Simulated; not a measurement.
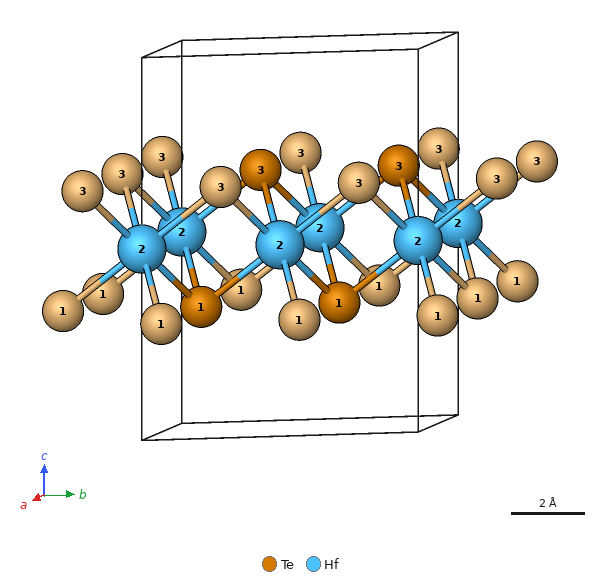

Figure 1. The input geometry (ball-and-stick view of the 1 × 2 repeat of the cell, with the vacuum cut short, seen slightly off an axis; neighbours outside the cell are drawn fainter; atoms are numbered from 1 in the order of the input). An atom can appear more than once, as a periodic image. Near neighbours in the periodic cell (some may lie outside the picture): Te has 3 Hf at 2.88 Å; Hf has 6 Te at 2.88 Å.

# Single-point calculation, with input and output: HfTe2

The run: single-point calculation of HfTe2 (slab, 3 atoms in the cell). Method and program: DFT, PBE, dispersion d3bj, plane waves, PAW, PAW set soft_1.

The structure derives from a Materials Project entry. The run did not end well. Figures and captions count atoms from 1; the log counts them from 0 in places.

**Input**
```yaml
crystal:
  lattice:
    - [3.9029809388, 0.0, 0.0]
    - [-1.9514904694, 3.3800806435, 0.0]
    - [0.0, 0.0, 24.6851091357]
  atoms:
    - { symbol: Te, position: [0.6666666667, 0.3333333333, 0.1822961355] }
    - { symbol: Hf, position: [0.0, 0.0, 0.2550637815] }
    - { symbol: Te, position: [0.3333333333, 0.6666666667, 0.3278314276] }
kpoints:
  mp_grid: { grid: [9, 9, 1] }
hamiltonian:
  xc: pbe
  pseudopotentials: { kind: paw, paw: { folder: soft_1 } }
  dispersion: d3bj
scf:
  occupations: { method: cold, width: 0.001 }
  algorithm: direct_min
output:
  forces: true
  eigenvalues: true
efield:
  axis: 3
  dipole_correction: true
  ramp_width: 0.04
```

Run on 1 thread of Arm Neoverse V2, 24 GiB of memory available, shared host.

Launched with:
```bash
dft run input.yaml --threads 1 --pin off --max-ram 3072MiB --backend cpu --events-out ev --progress --plain --runs-dir out
```

**What the program printed**
```
Engine: dft, aarch64-unknown-linux-gnu
Pseudopotentials: kind: paw
Pseudopotential: Te, paw, valence charge 16, recommended cutoff 420 eV (normal), [file]
Pseudopotential: Hf, paw, valence charge 26, recommended cutoff 420 eV (normal), [file]
Functional definition: PBE
  parameter kappa = 0.804
  parameter beta = 0.06672455060314922
  exchange = pbe_x(kappa = kappa, mu = beta*pi^2/3)
  correlation = pbe_c(beta = beta)
Crystal: 3 atoms, lattice volume = 325.656 Å³
Basis set: ecut = 420 eV, 6455 PW (Γ), exchange–correlation on 54×54×360 points (8 copies of the dense FFT grid, shifted against one another)
Bands: 35, of which v1, the nominal top of the filled ones, is band 29 counted from 1 (28 counted from 0)
Symmetry: 6 space group operations
k-points: 12 of 81 (time reversal used)
Non-local potential: Te, projectors of the file, l = 0: 2, l = 1: 2, l = 2: 2, l = 3: 1
Non-local potential: Hf, projectors of the file, l = 0: 3, l = 1: 2, l = 2: 2, l = 3: 3
PAW form: soft (Blöchl's): semilocal exchange-correlation on the pseudo side does not see the compensation charge
PAW one-centre angular grid: Te, 590 points (default); XC on 64 Gauss nodes
PAW one-centre angular grid: Hf, 590 points (default); XC on 64 Gauss nodes
Initial density: superposition of atomic densities (neutral atoms: chi_scale 0, normalization atom)
Initial wavefunctions: pseudopotential atomic-orbital guess
Functional: x = pbe(κ = 0.804, μ = 0.2195149727645171), c = pbe(β = 0.06672455060314922)
iter 1 solved again at ethr=1.76e-3 eV; its pass at ethr=1.00e-1 eV (dr2=1.02e0 eV) is discarded
SCF iter   1: F=—  HF=-29685.910084 eV  |F-HF|=—  |Δ(HF+E_count)|=         —  Δρ=1.51e-2  dr2=1.06e0  ethr=1.76e-3  p=-0.000 e·Å  D=-2.53e-7 V/Å  ΔV_dip=0.00 eV  dr2_dipole=3.47e-9  V_vac-E_F(+/−)=5.52/5.52 eV  ⟨swp⟩=8.5  Hψ=2249  notcnv=0
efield: sawtooth ramp at fractional position 0.7351 (placed from the atoms, in the widest stretch of the axis that holds none; the zero of the levels goes with the place), width 0.0400; the density the first Hamiltonian is built on has a dipole p = -0.000 e·Å; the dipole correction subtracts the counter field D = -2.53e-7 V/Å, which shifts the + side's vacuum level by +0.00 eV against the − side's; the planar-averaged density in the ramp window peaks in size at 3.2e-6 e/Å³
preconditioner: auto → LDOS  [insulator: Δε(μ)=0.270 eV  Ē_g=11.149 eV  σ=0.001 eV  W_gap=0.67  n_scr=58 (ndim 8)  ℏωp=11.3 eV  f_vac=0.697  D(μ)=76.18/eV (n_scr^D=1460)  ε∞_Penn≈2.0  β→1.0]
SCF iter   2: F=—  HF=-29685.841479 eV  |F-HF|=—  |Δ(HF+E_count)|=   6.86e-2  Δρ=9.07e-3  dr2=4.74e-1  ethr=1.76e-3  p=0.002 e·Å  D=1.30e-3 V/Å  ΔV_dip=-0.03 eV  dr2_dipole=2.04e-4  V_vac-E_F(+/−)=4.18/4.21 eV  ⟨swp⟩=6.3  Hψ=1324  notcnv=0  defer=6
SCF iter   3: F=—  HF=-29685.676938 eV  |F-HF|=—  |Δ(HF+E_count)|=   1.65e-1  Δρ=2.87e-3  dr2=1.38e-1  ethr=8.18e-4  p=-0.003 e·Å  D=-1.87e-3 V/Å  ΔV_dip=0.05 eV  dr2_dipole=4.07e-4  V_vac-E_F(+/−)=4.96/4.91 eV  ⟨swp⟩=5.5  Hψ=980  notcnv=0  defer=11
iter 4 solved again at ethr=1.44e-6 eV; its pass at ethr=2.39e-4 eV (dr2=8.36e-4 eV) is discarded
SCF iter   4: F=—  HF=-29685.658495 eV  |F-HF|=—  |Δ(HF+E_count)|=   1.84e-2  Δρ=3.06e-4  dr2=9.42e-4  ethr=1.44e-6  p=0.001 e·Å  D=3.17e-4 V/Å  ΔV_dip=-0.01 eV  dr2_dipole=1.16e-5  V_vac-E_F(+/−)=4.72/4.73 eV  ⟨swp⟩=7.6  Hψ=2234  notcnv=0  defer=12
SCF iter   5: F=—  HF=-29685.658322 eV  |F-HF|=—  |Δ(HF+E_count)|=   1.72e-4  Δρ=7.58e-5  dr2=2.73e-5  ethr=1.44e-6  p=-0.000 e·Å  D=-6.00e-6 V/Å  ΔV_dip=0.00 eV  dr2_dipole=4.60e-9  V_vac-E_F(+/−)=4.74/4.74 eV  ⟨swp⟩=5.3  Hψ=1044  notcnv=0  defer=9
SCF iter   6: F=—  HF=-29685.658301 eV  |F-HF|=—  |Δ(HF+E_count)|=   2.10e-5  Δρ=2.48e-5  dr2=1.68e-5  ethr=4.71e-8  p=-0.000 e·Å  D=-1.76e-4 V/Å  ΔV_dip=0.00 eV  dr2_dipole=3.66e-6  V_vac-E_F(+/−)=4.74/4.74 eV  ⟨swp⟩=6.4  Hψ=1234  notcnv=0  defer=9
SCF iter   7: F=—  HF=-29685.658299 eV  |F-HF|=—  |Δ(HF+E_count)|=   2.21e-6  Δρ=9.68e-6  dr2=7.22e-7  ethr=2.90e-8  p=0.000 e·Å  D=3.98e-6 V/Å  ΔV_dip=-0.00 eV  dr2_dipole=6.47e-9  V_vac-E_F(+/−)=4.74/4.74 eV  ⟨swp⟩=5.5  Hψ=958  notcnv=0  defer=8
SCF iter   8: F=—  HF=-29685.658299 eV  |F-HF|=—  |Δ(HF+E_count)|=   2.19e-7  Δρ=1.80e-6  dr2=8.95e-8  ethr=1.24e-9  p=-0.000 e·Å  D=-1.02e-5 V/Å  ΔV_dip=0.00 eV  dr2_dipole=1.22e-8  V_vac-E_F(+/−)=4.74/4.74 eV  ⟨swp⟩=3.8  Hψ=857  notcnv=0  defer=4
```

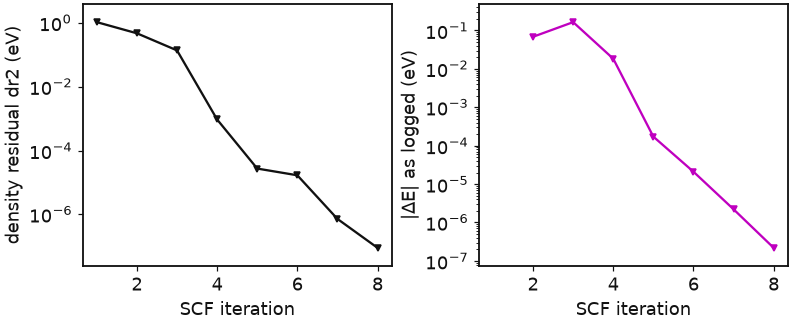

Figure 2. Convergence of the self-consistent field: density residual dr2 and size of the energy change against the SCF iteration. The run ended after 8 iterations.

```
Mixer restart at iter 8: flushing history
iteration 9: the input's own smearing fills from here on; a Gaussian of 0.001 eV has filled iterations ahead of it
Error: SIGTERM received: cancelled by the caller after 8 completed SCF iterations
```

**What the run reported**

```json
{"quantity": "outcome", "value": "stopped at the time limit"}
{"quantity": "wall time", "value": "42 s"}
{"quantity": "peak memory", "value": "0.55 GiB"}
```

Settings chosen away from the usual ones: scf.occupations.method set to cold (from gaussian); scf.occupations.width set to 0.001 (from 0.1); scf.algorithm set to direct_min; basis.ecutwfc removed. The run was cut off by its time limit, so the output is incomplete.
